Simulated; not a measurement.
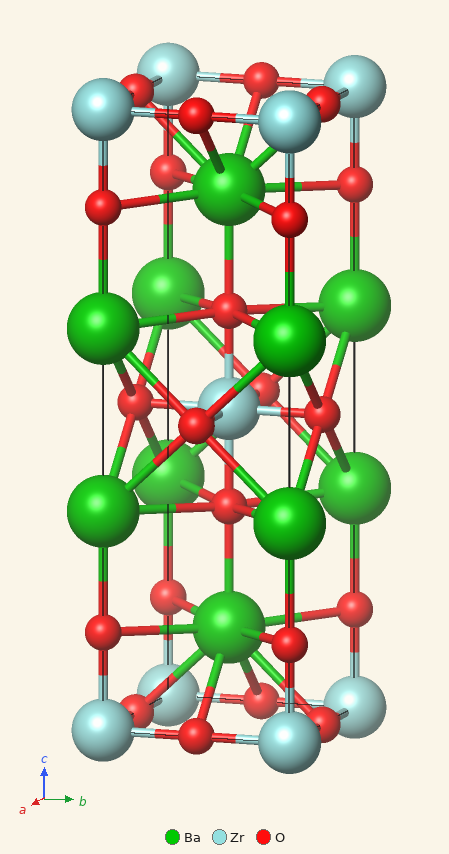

Structure drawing (ball-and-stick), viewed slightly off an axis. Lines trace the edges of the conventional unit cell.

Ba$_{2}$ZrO$_{4}$, space group I4/mmm (No. 139), a = 4.22 Å, b = 4.22 Å, c = 13.51 Å, α = 90.00°, β = 90.00°, γ = 90.00°.

Level of theory and settings: DFT PBEsol, scalar-relativistic, plane waves, PAW, plane-wave cutoff 420 eV, k-points about 0.26 Å⁻¹ apart, Gaussian smearing of 0.02 eV, no spin polarisation.

> How large a gap does the method give, if there is one?

A semiconductor at this level, with a gap of 3.00 eV, indirect; the smallest direct gap is 3.14 eV.

> Which way would the volume go on relaxing?

The computed pressure is -4.3 GPa (stretched: it would shrink).

It goes back to a structure as deposited in the Crystallography Open Database. Earlier steps of the study may have refined or changed the cell and positions. It was run through an electronic-structure code as a DFT input.

At this level of theory the cell isn't at rest (stretched, at -4 GPa), so its distances can differ from those at equilibrium, the more so the softer the solid.

Run time: a run of the PBEsol single point behind this (7 atoms in its input) took 2.5 min of wall time on one thread of Intel Xeon Platinum 8259CL (Skylake/Cascade Lake), with a peak memory of 0.79 GiB. The host was shared, so the time is rough. The program was a development build.
